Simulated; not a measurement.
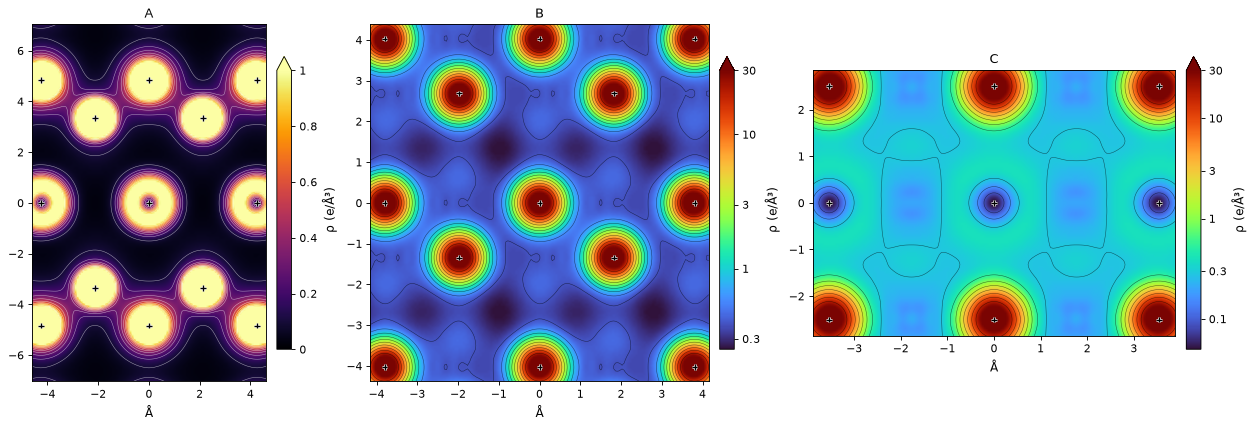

The valence electron density of 3 systems, each on a plane through atoms (crosses mark nuclei in the plane).

These are results of an electronic-structure code, DFT, PBE, PAW with the program's default frozen-core files, scalar-relativistic, not measurements.

System 1: SiNi₃, the (110) plane of the conventional cell. Space group Pm-3m; computed pressure about −5 GPa in this cell; spin-polarised.

```
Si Ni
1.0
     3.54200    0.00000    0.00000
     0.00000    3.54200    0.00000
     0.00000    0.00000    3.54200
Si Ni
1 3
Direct
  0.00000 0.00000 0.00000
  0.00000 0.50000 0.50000
  0.50000 0.00000 0.50000
  0.50000 0.50000 0.00000
```

System 2: Co, the (110) plane of the conventional cell. Space group P-3m1; a structure from a database of computed crystals, not necessarily the ambient phase; not relaxed (largest force 1.4 eV/Å); computed pressure about 67 GPa in this cell; spin-polarised.

```
CELL_PARAMETERS angstrom
2.32815 0.00000 0.00000
-1.16407 2.01624 0.00000
0.00000 0.00000 3.80320
ATOMIC_POSITIONS crystal
Co 0.66667 0.33333 0.25986
Co 0.33333 0.66667 0.74014
```

System 3: BaMn₂As₂, the (100) plane of the cell of the magnetic structure. Space group I4/mmm; a structure from a database of computed crystals, not necessarily the ambient phase; not relaxed (largest force 0.6 eV/Å); computed pressure about −4 GPa in this cell; spin-polarised.

### Which map belongs to which system?

Panel A is system 3, BaMn₂As₂: the plane holds Ba, Mn and As. Mn–As (2.61 Å): ρ at the midpoint is about 0.35 e/Å³. Panel B is system 2, Co: the plane holds Co. Co–Co (2.27 Å): ρ is about 0.52 e/Å³ halfway. Panel C is system 1, SiNi₃: the plane holds Si and Ni. Si–Ni (2.50 Å): ρ at the midpoint is about 0.35 e/Å³.

Cost: 3 timed runs behind this (inputs of 2 to 5 atoms) took 3 s to 1.7 min of wall time each, on 1 to 3 threads of Arm Neoverse V1 or Arm Neoverse V2. Launch command of the longest: `dft run input.yaml --threads 3 --pin off --max-ram 9216MiB --backend cpu --events-out ev --progress --plain --runs-dir out`. The hosts were shared with other jobs. The program was a development build.
